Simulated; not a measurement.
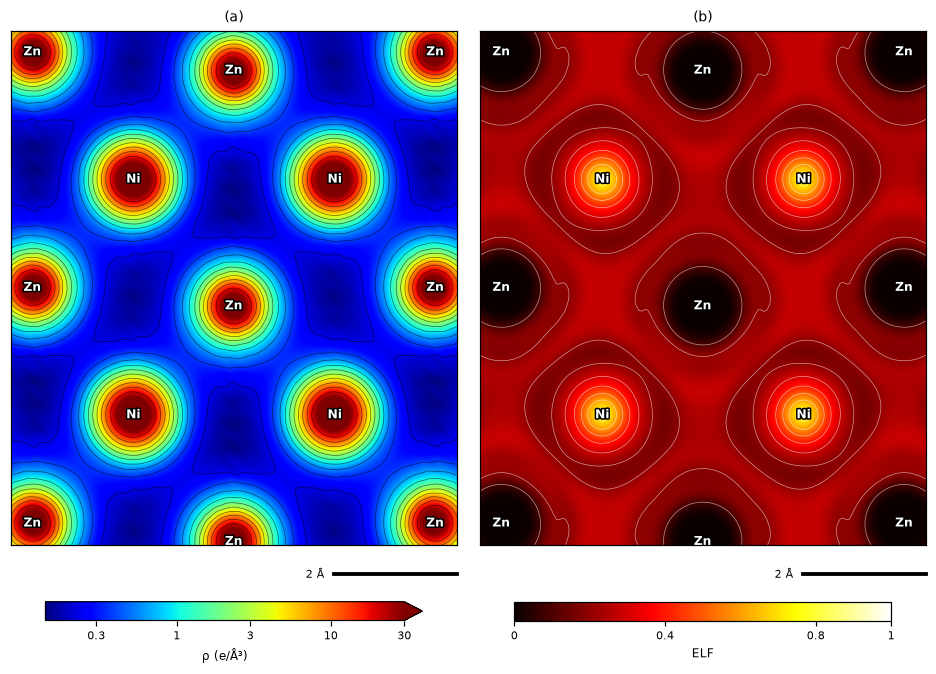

ZnNi. (a) valence charge density (pseudo); (b) electron localisation function on the (100) plane of the conventional cell.

Space group Imma; not relaxed (largest force 1.6 eV/Å); computed pressure about 2 GPa in this cell; computed without spin polarisation.

The calculation used DFT PBE, scalar-relativistic, plane waves, PAW.

In a PAW calculation such maps are meaningful between the atoms, not at the nuclei.

```
CELL_PARAMETERS angstrom
2.71344 -2.71344 0.00000
0.00000 0.00000 -6.55915
2.71344 2.71344 0.00000
ATOMIC_POSITIONS crystal
Zn 0.50000 0.25000 0.03909
Zn 0.00000 0.75000 0.53909
Zn 0.00000 0.25000 0.46091
Zn 0.50000 0.75000 0.96091
Ni 0.00000 0.00000 0.00000
Ni 0.50000 0.50000 0.50000
Ni 0.50000 0.00000 0.50000
Ni 0.00000 0.50000 0.00000
```

What do the fields say about this system?

Answer.
- The section cuts through Zn and Ni sites.
- Zn–Ni (2.41 Å): the density is about 0.35 e/Å³ at the midpoint; the ELF is about 0.25 at the midpoint; no localised pair shows between them.
- Zn–Ni (2.64 Å): ρ at the midpoint is about 0.24 e/Å³; the ELF is about 0.25 at the midpoint (no localised pair shows between them).
- Between the atoms the lowest density in this plane is 0.14 e/Å³.
- The features right at Ni lie inside the PAW spheres, where the map follows smoothed inner orbitals and isn't to be read closely.

Does the calculation give a band gap?

Answer. It has no gap at the Fermi level in this calculation.

Run time: the PBE single point behind this (4 atoms in its input) took 95 s of wall time on 2 threads of Arm Neoverse N1, with a peak memory of 1.2 GiB. The command was `dft run input.yaml --threads 2 --pin off --max-ram 5120MiB --backend cpu --events-out ev --progress --plain --runs-dir out`. The host was shared with other jobs. The program was a development build.
